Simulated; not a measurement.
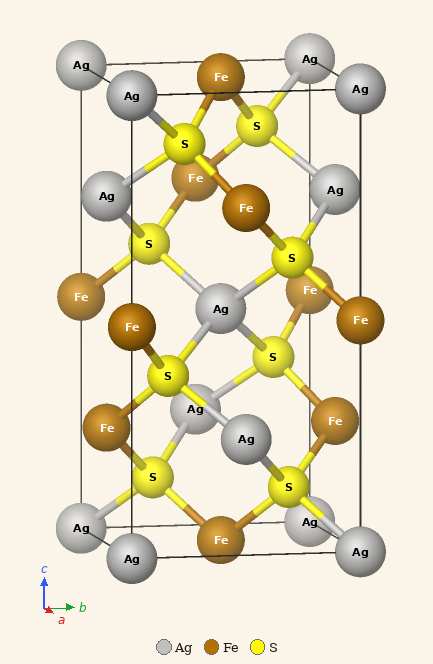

Shown here is a ball-and-stick view of the crystal, taken slightly off an axis. The lines enclose the conventional unit cell; boundary atoms appear with their images. Cell: a = 5.49 Å, b = 5.49 Å, c = 10.96 Å, α = 90.00°, β = 90.00°, γ = 90.00°.

Note that this is a structure as deposited in the Crystallography Open Database, scaled to 103.1 % of the listed volume, and that it hasn't been relaxed. The program was used for an electronic-structure calculation on it.

**Give a description of the structure.**

Its composition is FeAgS2. It is body-centred tetragonal, space group I-42d (No. 122). It belongs to the family called chalcopyrite. One cell contains 4 Fe, 4 Ag, 8 S, 16 atoms in all. The Ag atoms are each bonded to four S in a tetrahedral arrangement at about 2.5 Å. Each Fe atom is coordinated by four S in a tetrahedral arrangement at about 2.3 Å. S sits among two Ag and two Fe in a distorted tetrahedral arrangement (about 2.5 Å to Ag, 2.3 Å to Fe). The bonds build a three-dimensional framework.

The numbers come from an electronic-structure code, DFT, PAW plane waves, HSE06, using plane-wave cutoff 420 eV, k-points about 0.54 Å⁻¹ apart, Fermi-Dirac smearing of 0.1 eV, no spin polarisation (a spin-restricted run, not always the ground state).

**Is it conducting or gapped at this level?**

No gap: in this calculation bands cross the Fermi level.

**What does a Bader analysis give?**

Fe +0.96 e; Ag +0.44 e; S -0.70 e.

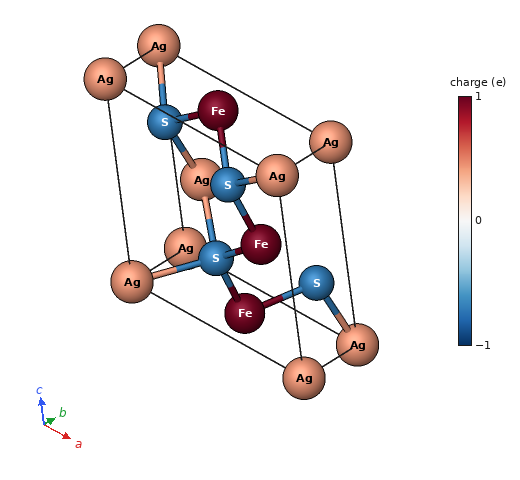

The atoms coloured by those charges. The run's cell of 8 atoms is drawn in a reduced setting, so axes and origin can differ from the first picture.

**Does the calculation find this structure at rest?**

No. The largest force is 1.45 eV/Å, on S. The pressure is -5.5 GPa, so the cell would contract.

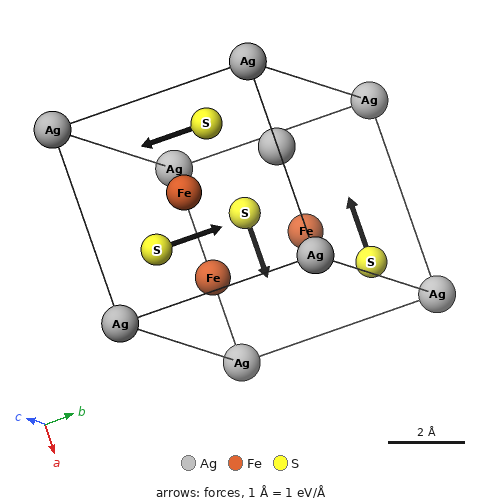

The forces as arrows. The run's cell of 8 atoms is drawn in a reduced setting, so axes and origin can differ from the first picture.

Timing: the run behind this (8 atoms in its input) took 2.3 min of wall time on 2 threads (processor not recorded). The program was a development build.
